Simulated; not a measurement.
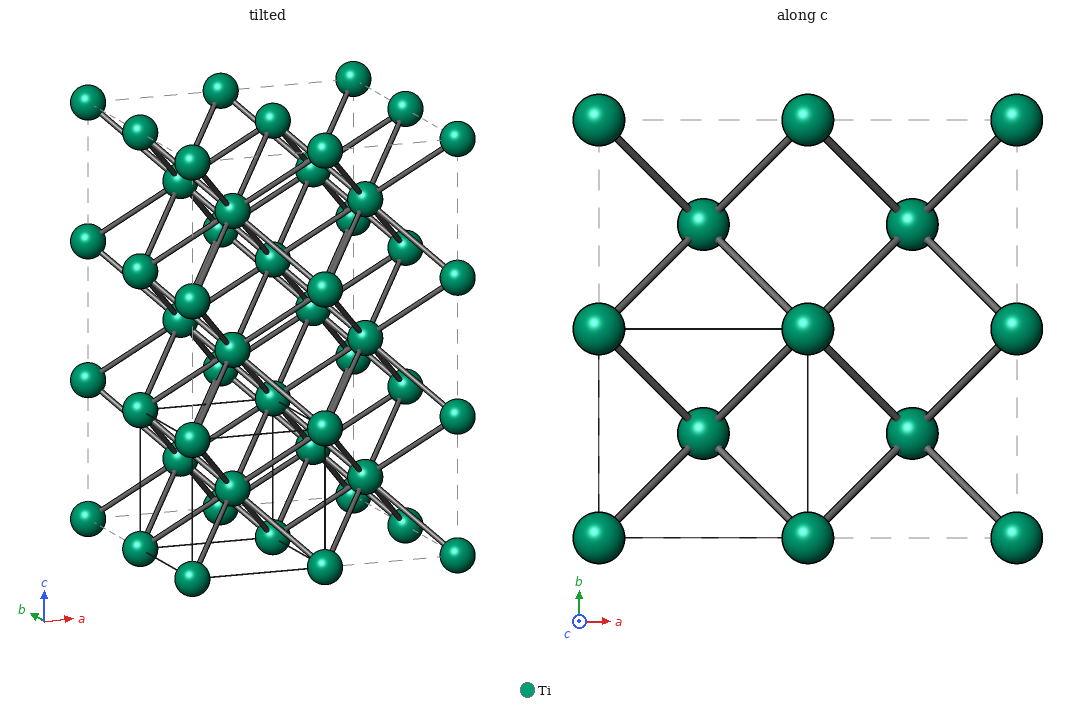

A ball-and-stick rendering, viewed slightly off an axis and along the c axis. 2×2×3 cells are drawn; the solid outline is the conventional unit cell.

Ti, space group Im-3m (No. 229), a = 3.28 Å, b = 3.28 Å, c = 3.28 Å, α = 90.00°, β = 90.00°, γ = 90.00°.

Computational set-up: DFT PBEsol, scalar-relativistic, plane waves, PAW, plane-wave cutoff 420 eV, k-points about 0.12 Å⁻¹ apart, Gaussian smearing of 0.15 eV, no spin polarisation.

### What is the electronic character?

A metal: bands cross the Fermi level.

### Give the pressure and its sign.

The computed pressure is -6.7 GPa (stretched: it would shrink).

Its origin is a measured structure from the Crystallography Open Database. Earlier steps of the study, as a rule a relaxation of our own, may have changed the cell and positions, so they can lie some per cent off the listed ones. It was the input of a calculation with the program.

At this level of theory the run's own cell isn't at rest (stretched, at -7 GPa), so its distances can differ from those at equilibrium, the more so the softer the solid.

Timing: a run of the PBEsol single point behind this needed 4.3 s of wall time on one thread of Intel Xeon Platinum 8259CL (Skylake/Cascade Lake), with a peak memory of 0.4 GiB. The host was shared with other jobs. The program was a development build.
